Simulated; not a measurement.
System: InGaO₃, space group P6_3/mmc (No. 194).

The given structure:
```cif
data_structure
_symmetry_space_group_name_H-M 'P 1'
_symmetry_Int_Tables_number 1
_cell_length_a 3.3652
_cell_length_b 3.3652
_cell_length_c 12.2079
_cell_angle_alpha 90.000
_cell_angle_beta 90.000
_cell_angle_gamma 120.000
_cell_volume 119.73
loop_
_atom_site_label
_atom_site_type_symbol
_atom_site_fract_x
_atom_site_fract_y
_atom_site_fract_z
_atom_site_occupancy
In1 In 0.00000 0.00000 0.00000 1
In2 In 0.00000 0.00000 0.50000 1
Ga1 Ga 0.33333 0.66667 0.25000 1
Ga2 Ga 0.66667 0.33333 0.75000 1
O1 O 0.33333 0.66667 0.08723 1
O2 O 0.66667 0.33333 0.58723 1
O3 O 0.33333 0.66667 0.41277 1
O4 O 0.66667 0.33333 0.91277 1
O5 O 0.00000 0.00000 0.25000 1
O6 O 0.00000 0.00000 0.75000 1
```

How it was computed, with an electronic-structure code: third-order Birch-Murnaghan fit to density functional energies at scaled volumes of the given relaxed cell, shape and atoms relaxed at each volume (as far as symmetry leaves them free); energies count from the fitted minimum; plane waves with PAW datasets, Γ-centred k mesh. Level: PBE, no spin polarisation.

- wave cutoff: 420 eV
- k mesh: 9×9×4
- occupations: Gaussian
- smearing width: 0.02 eV

What does the calculation give for the energy above the minimum and pressure against volume? The volume takes the values 10.536, 10.895, 11.254, 11.613, 11.973, 12.332, 12.691, 13.170 Å³/atom.

A third-order Birch–Murnaghan fit gives V0 = 11.97 Å³/atom, B0 = 168 GPa and B′ = 4.6. The energy above the minimum is 115.0 meV/atom at volume 10.536 Å³/atom and 52.4 meV/atom at 13.170 Å³/atom; the lowest computed point is at volume 11.973 Å³/atom (0.0 meV/atom). The pressure falls from 28.88 GPa at volume 10.536 Å³/atom to −12.83 GPa at 13.170 Å³/atom, and changes sign near 11.97 Å³/atom.

```
volume (Å³/atom)  energy above the minimum (meV/atom)  pressure (GPa)
          10.536                                115.0           28.88
          10.895                                 60.9           19.74
          11.254                                 25.5           12.03
          11.613                                  6.0            5.51
          11.973                                  0.0            0.01
          12.332                                  5.3           -4.64
          12.691                                 20.2           -8.56
          13.170                                 52.4          -12.83
```

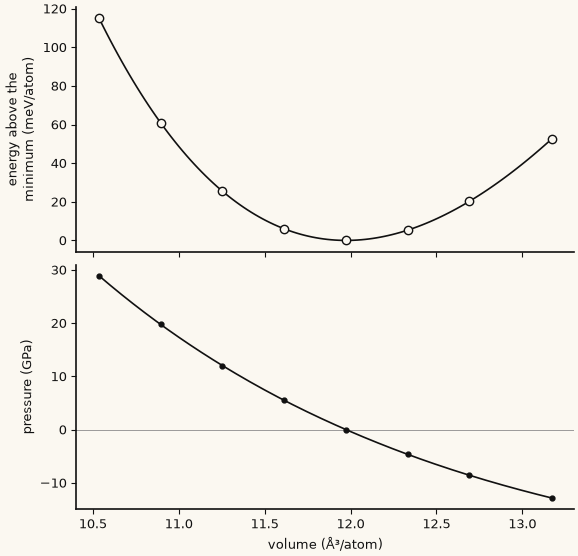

Caveats: a crossing between the sampled k points may be missed; odd k mesh can miss points on the zone edge.

Wall times with 10 atoms in the input, where recorded: PBE fixed-volume relaxation (7 runs), 21 to 27 s each; PBE cell relaxation, 34 s. They ran on 2 threads of Arm Neoverse V2. Launch command: `dft run input.yaml --threads 2 --pin off --max-ram 5120MiB --backend cpu --events-out ev --progress --plain --runs-dir out`. This isn't a like-for-like benchmark. The hosts were shared with other jobs. The program was a development build.
